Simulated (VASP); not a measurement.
## Two runs on TeO$_{2}$

System: TeO$_{2}$ (P4₁2₁2, 12 atoms in the cell).
Method of run A: Kohn-Sham DFT of a periodic cell, PBEsol, VASP PAW PBE potentials, recommended, no spin polarisation (VASP 6.6.1).

The structure derives from a Materials Project entry. 

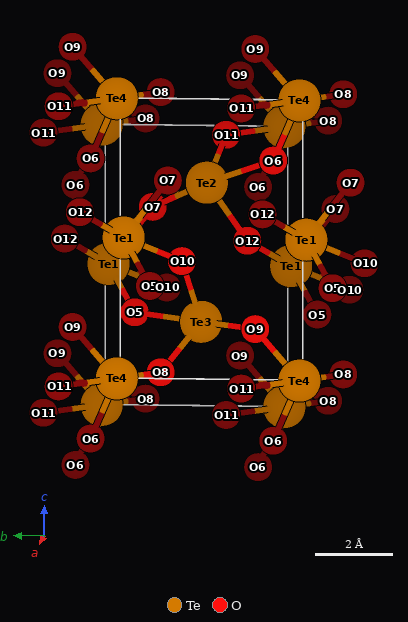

Figure 1. The structure as given in the input (ball-and-stick view of the cell of the calculation, seen at an oblique angle; neighbours outside the cell are drawn fainter; atoms are numbered from 1 in the order of the input).

**INCAR, run A**
```
ALGO     = Normal         # electronic algorithm
EDIFF    = 1E-7           # SCF threshold, eV
ENCUT    = 700            # plane-wave cutoff, eV
GGA      = PS             # functional
ISIF     = 2              # what is computed and relaxed
ISMEAR   = 0              # smearing method
LASPH    = T              # aspherical terms in the spheres
LCHARG   = T              # write CHGCAR
LELF     = T              # ELF
LREAL    = F              # projectors in reciprocal space
LVHAR    = T            
LWAVE    = F              # write WAVECAR
NBANDS   = 48             # bands
NELM     = 60             # most SCF steps
PREC     = Accurate       # precision mode
SIGMA    = 0.02           # smearing width, eV
```

**KPOINTS, run A**
```
k-points
0
Gamma
  4 4 4
```

**POSCAR, run A**
```
TeO2
1.0
    4.8156100000      0.0000000000      0.0000000000
    0.0000000000      4.8156100000      0.0000000000
    0.0000000000      0.0000000000      7.4391600000
Te O
4 8
Direct
    0.9826900000      0.9826900000      0.5000000000
    0.5173100000      0.4826900000      0.7500000000
    0.4826900000      0.5173100000      0.2500000000
    0.0173100000      0.0173100000      0.0000000000
    0.7509300000      0.8582500000      0.3062800000
    0.2490700000      0.1417500000      0.8062800000
    0.8582500000      0.7509300000      0.6937200000
    0.3582500000      0.7490700000      0.0562800000
    0.1417500000      0.2490700000      0.1937200000
    0.2509300000      0.6417500000      0.4437200000
    0.7490700000      0.3582500000      0.9437200000
    0.6417500000      0.2509300000      0.5562800000
```

Command:
```bash
cat potpaw_PBE.64/Te/POTCAR potpaw_PBE.64/O/POTCAR > POTCAR
mpirun -np 1 vasp_std > vasp.out
```

Hardware: 1 thread of Intel Xeon (Granite Rapids), 64 GiB of memory available, shared host.

**OSZICAR and lines of OUTCAR (run A)**
```
N       E                     dE             d eps       ncg     rms          rms(c)
DAV:   1     0.529944535983E+03    0.52994E+03   -0.42033E+04  1728   0.174E+03
DAV:   2    -0.360102048983E+02   -0.56595E+03   -0.54848E+03  2184   0.317E+02
DAV:   3    -0.811815277836E+02   -0.45171E+02   -0.44520E+02  2048   0.940E+01
DAV:   4    -0.819791534659E+02   -0.79763E+00   -0.79343E+00  2040   0.132E+01
DAV:   5    -0.819911840446E+02   -0.12031E-01   -0.12028E-01  2000   0.160E+00    0.520E+01
DAV:   6    -0.689058465211E+02    0.13085E+02   -0.52234E+01  1792   0.359E+01    0.241E+01
DAV:   7    -0.687670689855E+02    0.13878E+00   -0.54670E+00  1872   0.104E+01    0.255E+01
DAV:   8    -0.687192002905E+02    0.47869E-01   -0.23282E-01  2112   0.245E+00    0.184E+01
DAV:   9    -0.686938919275E+02    0.25308E-01   -0.17141E-01  2048   0.208E+00    0.218E+00
DAV:  10    -0.686826301964E+02    0.11262E-01   -0.32588E-02  1992   0.917E-01    0.396E+00
DAV:  11    -0.686824163174E+02    0.21388E-03   -0.38344E-03  1816   0.271E-01    0.150E+00
DAV:  12    -0.686824185163E+02   -0.21989E-05   -0.12037E-04  2120   0.515E-02    0.706E-01
DAV:  13    -0.686821861751E+02    0.23234E-03   -0.55402E-04  1880   0.120E-01    0.171E-01
DAV:  14    -0.686821869199E+02   -0.74482E-06   -0.60459E-05  1976   0.320E-02    0.155E-01
DAV:  15    -0.686821851815E+02    0.17384E-05   -0.19201E-05  1920   0.222E-02    0.154E-01
DAV:  16    -0.686821857607E+02   -0.57922E-06   -0.14262E-06  1928   0.554E-03    0.908E-02
DAV:  17    -0.686821863177E+02   -0.55701E-06   -0.58859E-07  1592   0.380E-03    0.511E-02
DAV:  18    -0.686821869248E+02   -0.60704E-06   -0.37616E-07  1504   0.272E-03    0.140E-02
DAV:  19    -0.686821871108E+02   -0.18607E-06   -0.49090E-08   880   0.108E-03    0.513E-03
DAV:  20    -0.686821872186E+02   -0.10780E-06   -0.33295E-08   888   0.836E-04    0.204E-03
DAV:  21    -0.686821871889E+02    0.29677E-07   -0.69003E-09   880   0.373E-04
   1 F= -.68682187E+02 E0= -.68682187E+02  d E =-.409332E-12
[... from OUTCAR:]
  free energy    TOTEN  =       -68.68218719 eV
  energy without entropy =      -68.68218719  energy(sigma->0) =      -68.68218719
 E-fermi :   5.1084     XC(G=0): -10.4850     alpha+bet :-11.7839
  free  energy   TOTEN  =       -68.6821871889 eV
  energy  without entropy=      -68.6821871889  energy(sigma->0) =      -68.68218719
```

The input of run B differs as follows (lines with − go, lines with + come):
```diff
-ENCUT    = 700            # plane-wave cutoff, eV
-GGA      = PS             # functional
+ENCUT    = 520            # plane-wave cutoff, eV
+LMIXTAU  = T            
+METAGGA  = R2SCAN         # meta-GGA
```

How does run B compare with run A?

The total energies belong to different methods, so their difference says nothing on which is more stable or more accurate. The gap on the mesh goes from 2.88 to 3.32 eV. The pressure goes from 0.00 to −1.16 GPa. The largest force goes from 0.004 to 0.588 eV/Å. The functional changes from PBEsol to R2SCAN. The SCF takes 23 iterations against 21. The plane waves at Γ go from 7301.0 to 4664.0. On the same kind of shared host run B took about 2 times as long.

**OSZICAR and lines of OUTCAR (run B)**
```
N       E                     dE             d eps       ncg     rms          rms(c)
DAV:   1     0.355133429110E+03    0.35513E+03   -0.36599E+04  1728   0.140E+03
DAV:   2    -0.159874552749E+03   -0.51501E+03   -0.50019E+03  2208   0.298E+02
DAV:   3    -0.198502719082E+03   -0.38628E+02   -0.38142E+02  2040   0.870E+01
DAV:   4    -0.199094443012E+03   -0.59172E+00   -0.58949E+00  2024   0.114E+01
DAV:   5    -0.199101812687E+03   -0.73697E-02   -0.73684E-02  1992   0.126E+00    0.451E+01
DAV:   6    -0.172834291639E+03    0.26268E+02   -0.42114E+01  1808   0.303E+01    0.254E+01
DAV:   7    -0.161360558384E+03    0.11474E+02   -0.73610E+00  1840   0.118E+01    0.179E+01
DAV:   8    -0.164136708783E+03   -0.27762E+01   -0.25912E+00  1848   0.908E+00    0.136E+01
DAV:   9    -0.158641659202E+03    0.54950E+01   -0.40138E+00  1800   0.985E+00    0.179E+01
DAV:  10    -0.162387628772E+03   -0.37460E+01   -0.33882E+00  1744   0.974E+00    0.418E+00
DAV:  11    -0.162458486056E+03   -0.70857E-01   -0.67285E-02  2088   0.134E+00    0.888E-01
DAV:  12    -0.162454114210E+03    0.43718E-02   -0.25139E-02  1744   0.102E+00    0.867E-01
DAV:  13    -0.162434218973E+03    0.19895E-01   -0.55081E-03  2016   0.415E-01    0.418E-01
DAV:  14    -0.162468216043E+03   -0.33997E-01   -0.47159E-03  1736   0.442E-01    0.489E-01
DAV:  15    -0.162482188959E+03   -0.13973E-01   -0.43803E-03  1824   0.477E-01    0.630E-01
DAV:  16    -0.162482983907E+03   -0.79495E-03   -0.32461E-04  2040   0.114E-01    0.378E-01
DAV:  17    -0.162483340003E+03   -0.35610E-03   -0.11550E-04  1848   0.599E-02    0.207E-01
DAV:  18    -0.162483371917E+03   -0.31914E-04   -0.19441E-04  1728   0.934E-02    0.562E-02
DAV:  19    -0.162483533699E+03   -0.16178E-03   -0.45845E-05  1728   0.465E-02    0.389E-02
DAV:  20    -0.162483544578E+03   -0.10879E-04   -0.15634E-06  1992   0.852E-03    0.199E-02
DAV:  21    -0.162483572847E+03   -0.28269E-04   -0.66855E-06  1736   0.185E-02    0.393E-03
DAV:  22    -0.162483574884E+03   -0.20362E-05   -0.86419E-07  1952   0.635E-03    0.114E-03
DAV:  23    -0.162483574823E+03    0.61083E-07   -0.12904E-07  1152   0.288E-03
   1 F= -.16248357E+03 E0= -.16248357E+03  d E =-.333206E-27
[... from OUTCAR:]
  free energy    TOTEN  =      -162.48357482 eV
  energy without entropy =     -162.48357482  energy(sigma->0) =     -162.48357482
 E-fermi :   5.0035     XC(G=0): -10.7671     alpha+bet :-11.7839
  free  energy   TOTEN  =      -162.4835748226 eV
  energy  without entropy=     -162.4835748226  energy(sigma->0) =     -162.48357482
```

**The two runs side by side**

```tsv
quantity	run A	run B
outcome	converged	converged
free energy per atom (eV)	−5.7235	−13.5403
gap on the mesh (eV)	2.88	3.32
pressure (GPa)	0.00	−1.16
largest force (eV/Å)	0.004	0.588
SCF iterations	21	23
irreducible k-points	18	18
plane waves at Γ	7301	4664
```

Wall-clock times with 12 atoms in the input: PBEsol single point, 2.4 min; r2SCAN single point, 4.7 min. They ran on one MPI rank of Intel Xeon 6975P-C (Granite Rapids). Each time covers all that its run computed. The machines were shared, so the times are rough.
